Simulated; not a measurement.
## Li3Au (space group Fm-3m, No. 225): the states at the Fermi level

Input file:

```yaml
crystal:
  lattice:
    - [0.0, 3.151, 3.151]
    - [3.151, 0.0, 3.151]
    - [3.151, 3.151, 0.0]
  atoms:
    - { symbol: Li, position: [0.25, 0.25, 0.25] }
    - { symbol: Li, position: [0.75, 0.75, 0.75] }
    - { symbol: Li, position: [0.5, 0.5, 0.5] }
    - { symbol: Au, position: [0.0, 0.0, 0.0] }
basis:
  ecutwfc: 420
kpoints:
  mp_grid: { grid: [12, 12, 12] }
hamiltonian:
  xc: pbe
scf:
  occupations: { method: gaussian, width: 0.05 }
output:
  forces: true
  eigenvalues: true
  eigenstates:
    nscf_kmesh: { grid: [32, 32, 32] }
    top_band: c6
    de_dk: true
    localisation: true
  stress: true
checkpoint:
  write: ck
  compress: false
  write_wavefunctions: false
  write_every: 100000
```

Launched as:

```sh
dft run input.yaml --threads 1 --pin off --max-ram 3072MiB --backend cpu --events-out ev --progress --plain --runs-dir out
```

These are results of an electronic-structure code, DFT PBE, scalar-relativistic, plane waves, PAW; levels and slopes on a dense k mesh at the converged density, not measurements. No spin polarisation. The levels come from a k mesh of 32×32×32 points. Unrelaxed database geometry.

## 1. The sheets

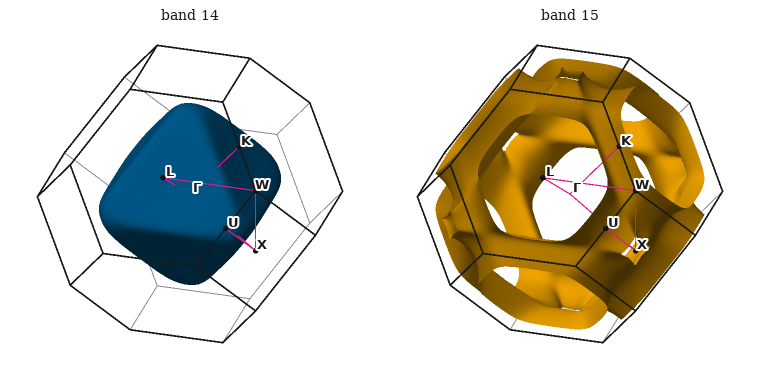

Fermi surface of this crystal. Each panel holds one band. The brighter face of a sheet looks towards empty states.

> What does each sheet look like, and where are the electron and hole pockets?

Two bands cross the Fermi level; this is a three-dimensional metal. Band 16 ends within 19 meV of the level without crossing it.

Band 14: one hole pocket centred at Γ (21 % of the zone).
Band 15: an open electron network that joins neighbouring zones in all directions (21 % of the zone).

> How large are the density of states and the plasma frequency?

The density of states at the Fermi level is 1.2 states/eV per primitive cell. The intraband plasma frequency is 5.8 eV in all directions.

## 2. Weight on the atoms

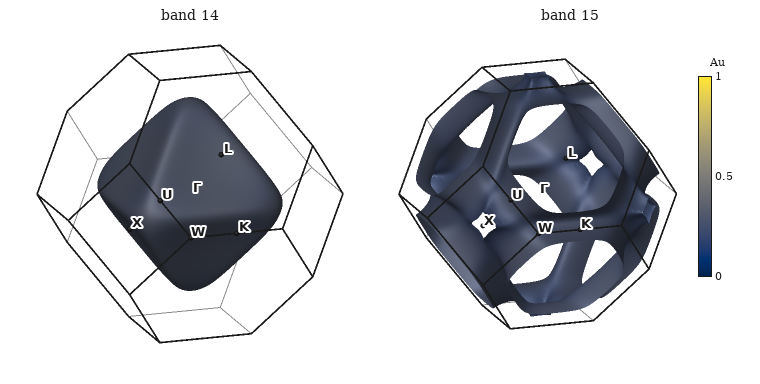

Fermi surface of this crystal, coloured by the weight of the states on Au (Voronoi cells).

> On which elements do the states at the Fermi level lie?

Band 14: Li (68 %) and Au (32 %). Band 15: Li (73 %) and Au (27 %).

## 3. Cuts and bands

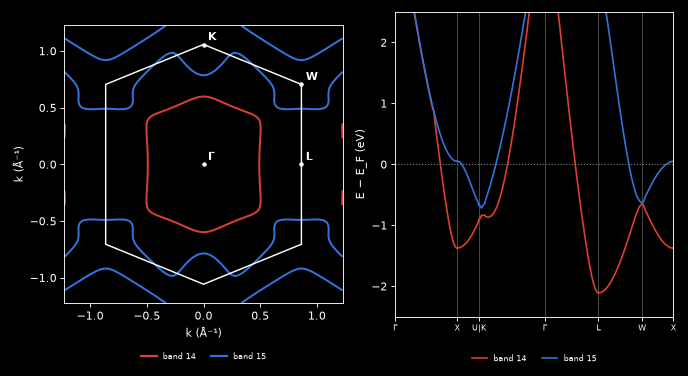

This crystal: cut through the Fermi surface in the plane through Γ, L and W, and the bands that cross the Fermi level.

> Give each band's level at the labelled points, in eV from the Fermi level.

| band | Γ | X | L | W | K | U |
| --- | --- | --- | --- | --- | --- | --- |
| band 14 | above | −1.38 | −2.11 | −0.64 | −0.91 | −0.91 |
| band 15 | above | +0.05 | above | −0.64 | −0.67 | −0.67 |

Negative values are filled states; "above" and "below" lie outside the plotted window.

## 4. Speeds

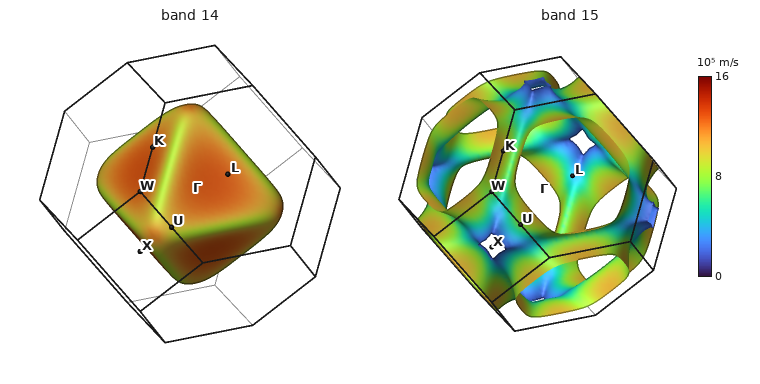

Fermi surface of this crystal, coloured by the Fermi speed.

> Give the range and mean of the Fermi speed for each band.

Band 14: 8.7 to 13 × 10⁵ m/s over most of the sheet, 11 × 10⁵ m/s on average over states. Band 15: 2.6 to 10 × 10⁵ m/s over most of the sheet, 6.3 × 10⁵ m/s on average over states.

> Which of these bands adds most to the density of states at the Fermi level?

Band 15, with 0.89 of 1.2 states/eV per cell.

Spin-orbit coupling is left out; with Au it can split, shift or remove sheets. A band edge lies within 0.03 eV of the Fermi level, so pockets and density of states there aren't settled. Necks and pockets thinner than about two mesh steps aren't resolved, so separate pockets may in truth be joined.

Time for the whole run: 45 s on 1 thread of Arm Neoverse V1 (shared host), peak memory 0.74 GiB.
